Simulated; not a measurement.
**TaS2: a changed input and its effect**

System: TaS2 (P6₃/mmc, 6 atoms in the cell).
Method of run A: DFT with r2SCAN, PAW plane waves, no spin polarisation.

The structure derives from an entry of the Crystallography Open Database. Text and figures count atoms from 1; the logs count them from 0 in places.

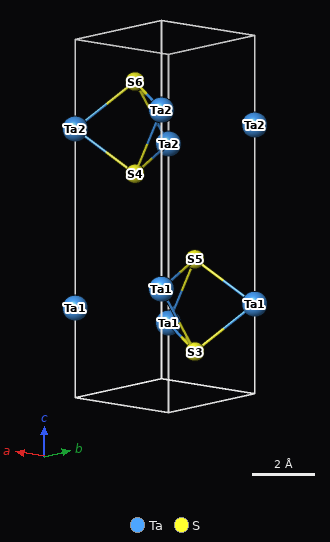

Figure 1. The structure (ball-and-stick view of the cell of the calculation, seen at an oblique angle; atoms are numbered from 1 in the order of the input).

**Input file, run A**
```yaml
crystal:
  lattice:
    - [3.3554081, 0.0, 0.0]
    - [-1.67770405, 2.90587049, 0.0]
    - [0.0, 0.0, 12.24815083]
  atoms:
    - { symbol: Ta, position: [0.0, 0.0, 0.25] }
    - { symbol: Ta, position: [0.0, 0.0, 0.75] }
    - { symbol: S, position: [0.33333, 0.66667, 0.1212] }
    - { symbol: S, position: [0.66666, 0.33333, 0.6212] }
    - { symbol: S, position: [0.33333, 0.66667, 0.3788] }
    - { symbol: S, position: [0.66667, 0.33334, 0.8788] }
  symmetry: { tolerance: 0.0003 }
kpoints:
  mp_grid: { grid: [6, 6, 2], shift: [0, 0, 0] }
magnetization:
  spin_polarized: false
scf:
  occupations: { method: fermi_dirac, width: 0.0187 }
hamiltonian:
  pseudopotentials: { kind: paw }
  xc: r2scan
basis:
  ecutwfc: 500
output:
  forces: true
  stress: true
  eigenvalues: true
```

Command:
```bash
dft run input.yaml --threads 1 --pin off --max-ram 2560MiB --backend cpu --events-out ev --progress --plain --runs-dir out
```

Hardware: 1 thread of Arm Neoverse V1, 24 GiB of memory available, shared host.

**Output, shortened to warnings, some set-up lines, iterations and results (run A)**
```
Warning: the atoms were moved onto the symmetric positions of the space group found under crystal.symmetry.tolerance 3.0e-4 (fractional; no operation is sought that the atoms, as they stand in a round, miss by more than twice it, and no atom is moved by as much as it), and the run uses the moved positions. Before a round's move an operation carried an atom to 3.36e-5 Å from where it should land, …
Basis set: ecut = 500 eV, 3021 PW (Γ), exchange–correlation on 100×100×360 points (64 copies of the dense FFT grid, shifted against one another)
Symmetry: 24 space group operations
k-points: 14 of 72
Initial density: superposition of atomic densities (neutral atoms: chi_scale 0, normalization atom), corrected by the library's trained network
[...]
SCF iter   1: F=—  HF=-23518.883688 eV  |F-HF|=—  |Δ(HF+E_count)|=         —  Δρ=6.02e-3  dr2=3.63e-2  dr2_τ=8.30e-2  ethr=1.77e-3  ⟨swp⟩=6.2  Hψ=1992  notcnv=0
SCF iter   2: F=—  HF=-23518.978851 eV  |F-HF|=—  |Δ(HF+E_count)|=   9.52e-2  Δρ=2.15e-3  dr2=8.78e-3  dr2_τ=1.56e-4  ethr=7.26e-5  ⟨swp⟩=3.0  Hψ=912  notcnv=0  defer=18
SCF iter   3: F=—  HF=-23518.978474 eV  |F-HF|=—  |Δ(HF+E_count)|=   3.77e-4  Δρ=9.93e-4  dr2=2.07e-3  dr2_τ=2.10e-4  ethr=1.76e-5  ⟨swp⟩=2.2  Hψ=724  notcnv=0  defer=4
SCF iter   4: F=—  HF=-23518.978192 eV  |F-HF|=—  |Δ(HF+E_count)|=   2.81e-4  Δρ=3.16e-4  dr2=1.43e-4  dr2_τ=1.10e-5  ethr=4.15e-6  ⟨swp⟩=2.0  Hψ=634  notcnv=0  defer=4
SCF iter   5: F=—  HF=-23518.978200 eV  |F-HF|=—  |Δ(HF+E_count)|=   8.12e-6  Δρ=1.08e-4  dr2=2.90e-5  dr2_τ=7.70e-7  ethr=2.86e-7  ⟨swp⟩=2.0  Hψ=603  notcnv=0  defer=4
SCF iter   6: F=—  HF=-23518.978213 eV  |F-HF|=—  |Δ(HF+E_count)|=   1.28e-5  Δρ=3.26e-5  dr2=1.56e-6  dr2_τ=4.20e-8  ethr=5.80e-8  ⟨swp⟩=2.0  Hψ=574  notcnv=0  defer=4
SCF iter   7: F=-23518.978214 eV  HF=-23518.978214 eV  |F-HF|=5.97e-8  |Δ(HF+E_count)|=   1.13e-6  Δρ=7.95e-6  dr2=7.64e-8  dr2_τ=7.09e-9  ethr=2.00e-10  ⟨swp⟩=4.8  Hψ=2045  …
SCF 1 converged in 7 iterations: F = -23518.978214 eV  dr2 = 7.64e-8
SCF converged after 7 iterations
Free energy (F): -23518.978214 eV
Harris-Foulkes:  -23518.978214 eV  (|F-HF|=5.97e-8)
Internal energy: -23518.971708 eV  (E = F + TS)
E sigma→0 (E₀):  -23518.974961 eV
Entropy (-TS):   -0.006506 eV (-1.084 meV/atom)
Fermi energy:    9.167065 eV
--- Per-component energies (eV) ---
  E_band       = -438.717352
  E_kinetic    = 1157.310194
  E_local      = -2872.349577  (includes V_loc(G=0)·N_el)
  E_nonlocal   = 141.154595
  E_hartree    = 1088.451321
  E_xc         = -775.295647
  E_vxc        = -820.637128  (∫ρ·V_xc dr)
  E_paw        = -19283.276816  (= ΣΔE_a)
  E_vpaw       = -260.740027  (= ΣTr[D̂ρ^β])
  E_aug_tail   = 0.000170  (compensation charges beyond the density's cutoff)
  E_vtau       = 39.633287  (kinetic-family band-sum trace: ∫τ·v_τ [+ j·A + Jᵃ·Aᵃ] dr)
  E_ewald      = -2973.014323
  E_core_change = -1.951628  (= ΣΔE_core)
  E_smearing   = -0.006506  (= −TS)
  E_closure    = -0.000000  (closes the sum)
  Σ components = -23518.978214   (vs F -23518.978214, Δ=0.00e0)
--- Forces (eV/Å), atoms counted from 1 ---
  atom   1  Ta     0.00000000    -0.00000000     0.00000000
  atom   2  Ta    -0.00000000     0.00000000     0.00000000
  atom   3  S      0.00000000    -0.00000000     0.55725926
  atom   4  S      0.00000000     0.00000000     0.55725926
  atom   5  S      0.00000000    -0.00000000    -0.55725926
  atom   6  S      0.00000000     0.00000000    -0.55725926
  max |Σ_I F_I| component: 1.11e-16 eV/Å
--- Stress (GPa, compression-positive) ---
       -3.417767       0.000000       0.000000
        0.000000      -3.417767       0.000000
        0.000000       0.000000      -3.554440
  P = ⅓ Tr σ = -3.4633 GPa (-34.633 kbar)
```

The input of run B differs as follows (lines with − go, lines with + come):
```diff
+  hubbard: { sites: [{ species: Ta, l: d, u_eff: 2.0 }], double_counting: fll }
-  ecutwfc: 500
+  ecutwfc: "700 eV"
```

How does run B compare with run A?

The total energies belong to different models, so their difference says nothing on which is more stable or more accurate. The pressure goes from −3.46 to −2.54 GPa. The largest force goes from 0.557 to 0.499 eV/Å. The SCF takes 9 iterations against 7. The plane waves at Γ go from 3021 to 5063. On the same kind of shared host run B took about 1.5 times as long. The two runs start from different initial densities, which also moves the count.

**Output, shortened to warnings, some set-up lines, iterations and results (run B)**
```
Warning: the atoms were moved onto the symmetric positions of the space group found under crystal.symmetry.tolerance 3.0e-4 (fractional; no operation is sought that the atoms, as they stand in a round, miss by more than twice it, and no atom is moved by as much as it), and the run uses the moved positions. Before a round's move an operation carried an atom to 3.36e-5 Å from where it should land, …
Basis set: ecut = 700 eV, 5063 PW (Γ), exchange–correlation on 120×120×432 points (64 copies of the dense FFT grid, shifted against one another)
Symmetry: 24 space group operations
k-points: 14 of 72
Initial density: superposition of atomic densities (chi_scale 0.1, normalization cell, long waves of neutral atoms under a Hubbard term (reshape's long-wave potential 0.11 eV rms, cloud 2.75 Å wide))
[...]
SCF iter   1: F=—  HF=-23515.485502 eV  |F-HF|=—  |Δ(HF+E_count)|=         —  Δρ=4.83e-2  dr2=9.43e0  dr2_τ=2.26e-1  ethr=3.10e-3  ⟨swp⟩=6.4  Hψ=2010  notcnv=0
SCF iter   2: F=—  HF=-23514.759465 eV  |F-HF|=—  |Δ(HF+E_count)|=   7.26e-1  Δρ=2.72e-2  dr2=2.67e0  dr2_τ=3.76e-2  ethr=3.10e-3  ⟨swp⟩=2.9  Hψ=791  notcnv=0  defer=20
SCF iter   3: F=—  HF=-23514.371667 eV  |F-HF|=—  |Δ(HF+E_count)|=   3.88e-1  Δρ=9.72e-3  dr2=5.96e-1  dr2_τ=3.19e-2  ethr=3.10e-3  ⟨swp⟩=2.1  Hψ=661  notcnv=0  defer=20
SCF iter   4: F=—  HF=-23514.297793 eV  |F-HF|=—  |Δ(HF+E_count)|=   7.39e-2  Δρ=4.64e-3  dr2=6.23e-2  dr2_τ=6.64e-4  ethr=1.19e-3  ⟨swp⟩=2.6  Hψ=647  notcnv=0  defer=20
SCF iter   5: F=—  HF=-23514.298578 eV  |F-HF|=—  |Δ(HF+E_count)|=   7.85e-4  Δρ=1.15e-3  dr2=2.78e-3  dr2_τ=8.61e-5  ethr=1.25e-4  ⟨swp⟩=2.2  Hψ=746  notcnv=0  defer=20
SCF iter   6: F=—  HF=-23514.299324 eV  |F-HF|=—  |Δ(HF+E_count)|=   7.46e-4  Δρ=3.82e-4  dr2=2.51e-4  dr2_τ=6.39e-6  ethr=5.57e-6  ⟨swp⟩=2.0  Hψ=680  notcnv=0  defer=20
SCF iter   7: F=—  HF=-23514.299423 eV  |F-HF|=—  |Δ(HF+E_count)|=   9.87e-5  Δρ=8.18e-5  dr2=1.10e-5  dr2_τ=2.42e-7  ethr=5.02e-7  ⟨swp⟩=2.1  Hψ=594  notcnv=0  defer=20
SCF iter   8: F=—  HF=-23514.299599 eV  |F-HF|=—  |Δ(HF+E_count)|=   1.76e-4  Δρ=1.76e-5  dr2=6.54e-7  dr2_τ=2.93e-8  ethr=2.20e-8  ⟨swp⟩=2.0  Hψ=653  notcnv=0  defer=20
SCF iter   9: F=-23514.299599 eV  HF=-23514.299599 eV  |F-HF|=4.28e-9  |Δ(HF+E_count)|=   1.11e-7  Δρ=3.17e-6  dr2=1.52e-8  dr2_τ=4.21e-10  ethr=2.00e-10  ⟨swp⟩=12.4  Hψ=2246 …
SCF 1 converged in 9 iterations: F = -23514.299599 eV  dr2 = 1.52e-8
SCF converged after 9 iterations
Free energy (F): -23514.299599 eV
Harris-Foulkes:  -23514.299599 eV  (|F-HF|=4.28e-9)
Internal energy: -23514.290909 eV  (E = F + TS)
E sigma→0 (E₀):  -23514.295254 eV
Entropy (-TS):   -0.008690 eV (-1.448 meV/atom)
Fermi energy:    9.309611 eV
--- Per-component energies (eV) ---
  E_band       = -439.414772
  E_kinetic    = 1157.228333
  E_local      = -2869.320863  (includes V_loc(G=0)·N_el)
  E_nonlocal   = 140.900033
  E_hartree    = 1085.798177
  E_xc         = -775.520463
  E_vxc        = -820.832313  (∫ρ·V_xc dr)
  E_hubbard    = 4.672271  (on-site DFT+U / exact-exchange correction)
  E_vhub       = 1.888105  (the Hubbard potential's part of the band-sum identity)
  E_paw        = -19283.082448  (= ΣΔE_a)
  E_vpaw       = -260.452428  (= ΣTr[D̂ρ^β])
  E_aug_tail   = 0.000001  (compensation charges beyond the density's cutoff)
  E_vtau       = 39.576597  (kinetic-family band-sum trace: ∫τ·v_τ [+ j·A + Jᵃ·Aᵃ] dr)
  E_ewald      = -2973.014323
  E_core_change = -1.951628  (= ΣΔE_core)
  E_smearing   = -0.008690  (= −TS)
  E_closure    = 0.000000  (closes the sum)
  Σ components = -23514.299599   (vs F -23514.299599, Δ=0.00e0)
--- Forces (eV/Å), atoms counted from 1 ---
  atom   1  Ta     0.00000000    -0.00000000     0.00000000
  atom   2  Ta    -0.00000000     0.00000000     0.00000000
  atom   3  S      0.00000000    -0.00000000     0.49873898
  atom   4  S     -0.00000000     0.00000000     0.49873898
  atom   5  S      0.00000000    -0.00000000    -0.49873898
  atom   6  S     -0.00000000     0.00000000    -0.49873898
  max |Σ_I F_I| component: 1.11e-16 eV/Å
--- Stress (GPa, compression-positive) ---
       -2.365472       0.000000       0.000000
        0.000000      -2.365472       0.000000
        0.000000       0.000000      -2.904005
  P = ⅓ Tr σ = -2.5450 GPa (-25.450 kbar)
Occupation matrices written to [file]
```

**The two runs side by side**

```tsv
quantity	run A	run B
outcome	converged	converged
free energy per atom (eV)	−3919.8297	−3919.0499
energy per atom, smearing taken to zero (eV)	−3919.8292	−3919.0492
pressure (GPa)	−3.46	−2.54
largest force (eV/Å)	0.557	0.499
SCF iterations	7	9
irreducible k-points	14	14
plane waves at Γ	3021	5063
wall time (shared host)	11 s	17 s
```

For both runs: Warnings: the structure was made exactly symmetric. Spin–orbit coupling is left out, which matters for Ta.
